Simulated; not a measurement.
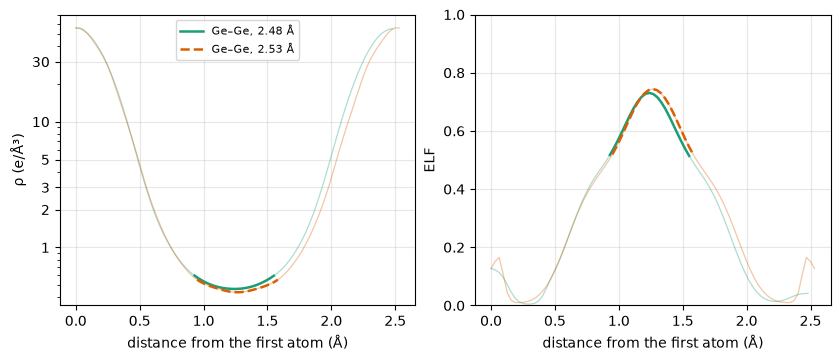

The picture shows: Ge. Valence pseudo-density and ELF along straight lines between neighbouring atoms. Thin, pale parts lie inside the atomic spheres.

Space group R-3; a cell that goes back to a database of computed crystals (as listed there, or changed since), not necessarily the ambient phase.

The calculation used DFT PBEsol, scalar-relativistic, plane waves, PAW.

Core electrons are frozen (PAW), and the valence fields are smoothed inside the atomic spheres.

```
Ge
1.0
     9.84607    0.00000    0.00000
    -4.92304    8.52695    0.00000
     0.00000    0.00000    5.85934
Ge
24
Direct
  0.66667 0.33333 0.04931
  0.33333 0.66667 0.38264
  0.00000 0.00000 0.71598
  0.00000 0.00000 0.28402
  0.66667 0.33333 0.61736
  0.33333 0.66667 0.95069
  0.93344 0.56298 0.09666
  0.60011 0.89631 0.42999
  0.26677 0.22965 0.76332
  0.43702 0.37046 0.09666
  0.10369 0.70379 0.42999
  0.77035 0.03713 0.76332
  0.62954 0.06656 0.09666
  0.29621 0.39989 0.42999
  0.96287 0.73323 0.76332
  0.73323 0.77035 0.23668
  0.39989 0.10369 0.57001
  0.06656 0.43702 0.90334
  0.22965 0.96287 0.23668
  0.89631 0.29621 0.57001
  0.56298 0.62954 0.90334
  0.03713 0.26677 0.23668
  0.70379 0.60011 0.57001
  0.37046 0.93344 0.90334
```

**Compare the contacts.**

Ge–Ge (2.48 Å): the density is about 0.47 e/Å³ at the midpoint; the ELF peaks at about 0.75 between the atoms.
Ge–Ge (2.53 Å): ρ is about 0.44 e/Å³ halfway; the ELF peaks at about 0.75 between the atoms.

Cost: a run of the PBEsol cell relaxation behind this (8 atoms in its input) took 88 s of wall time on 2 threads of Intel Xeon Platinum 8488C (Sapphire Rapids), with a peak memory of 0.77 GiB. The command was `dft run input.yaml --threads 2 --pin off --max-ram 5120MiB --backend cpu --events-out ev --progress --plain --runs-dir out`. The host was shared, and the program was a development build.
